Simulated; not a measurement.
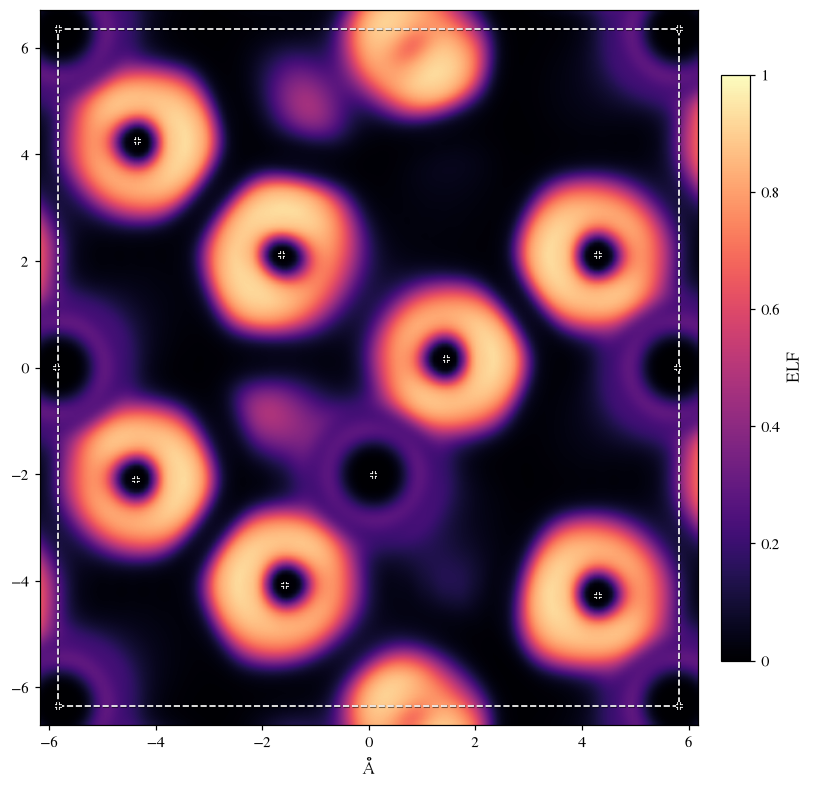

The electron localisation function on a plane through atoms (crosses mark nuclei in the plane).

Method: DFT PBE+D3(BJ), scalar-relativistic, plane waves, PAW.

Candidates:
A. Sn7S16 (cell charge −3, with a compensating background) (cell with a defect), a = 7.34 Å, b = 7.34 Å, c = 11.65 Å, α = 90.00°, β = 90.00°, γ = 120.00°. The program warned that a starting moment wasn't kept; spin-polarised, but the moments vanished.
B. WC, a = 2.90 Å, b = 2.90 Å, c = 2.83 Å, α = 90.00°, β = 90.00°, γ = 120.00°. Space group P-6m2.

**Which system is this?**

Candidate A: Sn7S16 on the (110) plane of the calculation cell, which holds Sn and S.

Of two timed runs behind this (inputs of 2 to 23 atoms), the shorter took 13 s of wall time and the longer 56 s, on 4 threads of Arm Neoverse V1 or Arm Neoverse V2. The hosts were shared, and the program was a development build.
